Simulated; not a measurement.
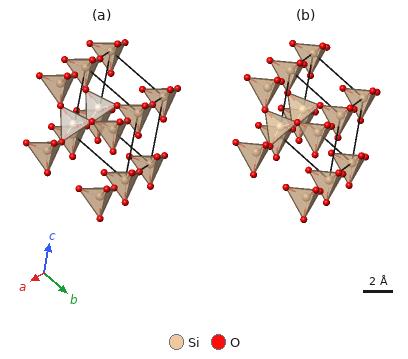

The structure of solid SiO$_{2}$ (set up in I-42d) before (left) and after (right) a relaxation, at one scale.

A polyhedral model of the cell of the calculation, repeated 2 × 1 × 1 with one cell outlined, seen slightly off an axis.

The run lets cell and atoms move.

Theory: Kohn-Sham DFT of a periodic cell, PBE, built-in PAW.

Input
```yaml
crystal:
  lattice:
    - [-2.4772904627, 2.4772904627, 3.6556712422]
    - [2.4772904627, -2.4772904627, 3.6556712422]
    - [2.4772904627, 2.4772904627, -3.6556712422]
  atoms:
    - { symbol: Si, position: [0.75, 0.25, 0.5] }
    - { symbol: Si, position: [0.0, 0.0, 0.0] }
    - { symbol: O, position: [0.875, 0.02821387, 0.65321387] }
    - { symbol: O, position: [0.77821387, 0.125, 0.15321387] }
    - { symbol: O, position: [0.97178613, 0.625, 0.84678613] }
    - { symbol: O, position: [0.375, 0.22178613, 0.34678613] }
hamiltonian:
  xc: pbe
  pseudopotentials: { kind: paw }
kpoints:
  mp_grid: { grid: [8, 8, 8] }
scf:
  occupations: { method: fermi_dirac, width: 0.05 }
output:
  forces: true
  stress: true
  eigenvalues: true
  write_density: true
  write_potential: true
  elf: true
  volumetric_format: npy
relax:
  f_tol: 0.01
  max_steps: 40
  cell: { stress_tol: 0.05, p_target: 5.0 }
```

Launched with:
```bash
dft run input.yaml --threads 2 --pin off --max-ram 5632MiB --backend cpu --events-out ev --progress --plain --runs-dir out
```

### What changed between the two?

The largest moves relative to the cell, 0.23 Å, are those of O atoms. Si stays in place. The drawn cell changes as follows: a = b = c 5.063 → 4.912 Å (−3.0 %), α 121.4° → 123.6°, β 121.4° → 123.6°, γ 87.6° → 83.8°; the volume changes by −12.3 %. Some distances before and after: O–Si 1.612 → 1.624 Å. Among the angles between lasting bonds that change: Si–O–Si 145.4° → 130.9°. The space group stays I-42d (No. 122). Over 8 accepted moves (11 points after the start) the energy rises by 0.170 eV per cell of the calculation. With the target pressure of 5 GPa, the enthalpy E + pV changes by −0.174 eV per cell of the calculation. Largest force component: 0.27 eV/Å at the start, under 0.0001 eV/Å at the end. The pressure goes from 4.44 to 4.99 GPa. At 3 points the geometry stayed and the basis and grid were re-selected for the new cell (energy shift of 16.0 meV per cell of the calculation at most each time). The run took 84 s on 2 threads of Arm Neoverse V1 (shared host), peak memory 0.4 GiB.
